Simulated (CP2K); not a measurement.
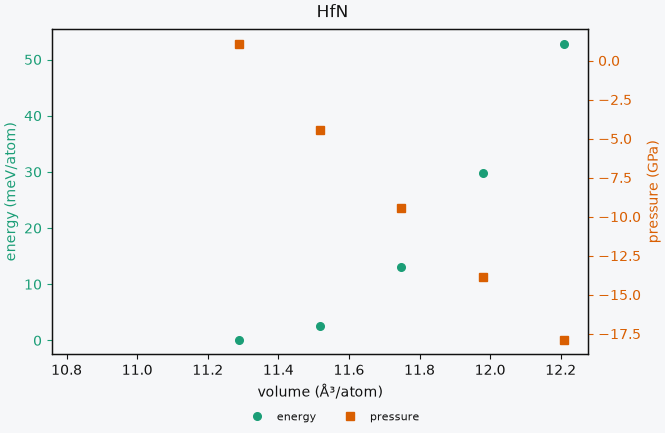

The figure shows the energy and pressure against volume for HfN, space group P6_3/mmc (No. 194).

Structure:
```cif
data_structure
_symmetry_space_group_name_H-M 'P 1'
_symmetry_Int_Tables_number 1
_cell_length_a 3.1339
_cell_length_b 3.1339
_cell_length_c 5.4168
_cell_angle_alpha 90.000
_cell_angle_beta 90.000
_cell_angle_gamma 120.000
_cell_volume 46.07
loop_
_atom_site_label
_atom_site_type_symbol
_atom_site_fract_x
_atom_site_fract_y
_atom_site_fract_z
_atom_site_occupancy
Hf1 Hf 0.33333 0.66667 0.25000 1
Hf2 Hf 0.66667 0.33333 0.75000 1
N1 N 0.00000 0.00000 0.50000 1
N2 N 0.00000 0.00000 0.00000 1
```

Computed with CP2K 2026.2: DFT in Gaussian orbitals with a plane-wave density, no spin polarisation; energies at scaled volumes of the given cell, shape and fractions fixed, counted from the fit's minimum, third-order Birch-Murnaghan fit. Level: PBEsol.

- k mesh: 10×10×5
- occupations: Fermi–Dirac
- smearing width: 0.05 eV
- potentials: GTH PBE with UZH TZVP basis
- density cutoff: 6123 eV
- program settings: ngrids 4, basis sets Hf TZVP-MOLOPT-PBE-GTH-q12, basis sets N TZVP-MOLOPT-PBE-GTH-q5, cutoff ry 450 Ry, rel cutoff ry 60 Ry

The points at volume 10.83 Å³/atom and 11.06 Å³/atom are left out of the plot. What values does the calculation give there?

| volume (Å³/atom) | energy (meV/atom) | pressure (GPa) |
| --- | --- | --- |
| 10.83 | 21.03 | 13.96 |
| 11.06 | 5.94 | 7.16 |

Keep in mind: the atomic fractions, and in a volume scan the shape, are frozen while scaling, which makes layered, chain and framework solids too stiff.

Timing: the PBEsol equation of state behind this (4 atoms in its input) took 6.5 min of wall time on 3 threads of Intel Xeon 6975P-C (Granite Rapids). The host was shared, so the time is rough.
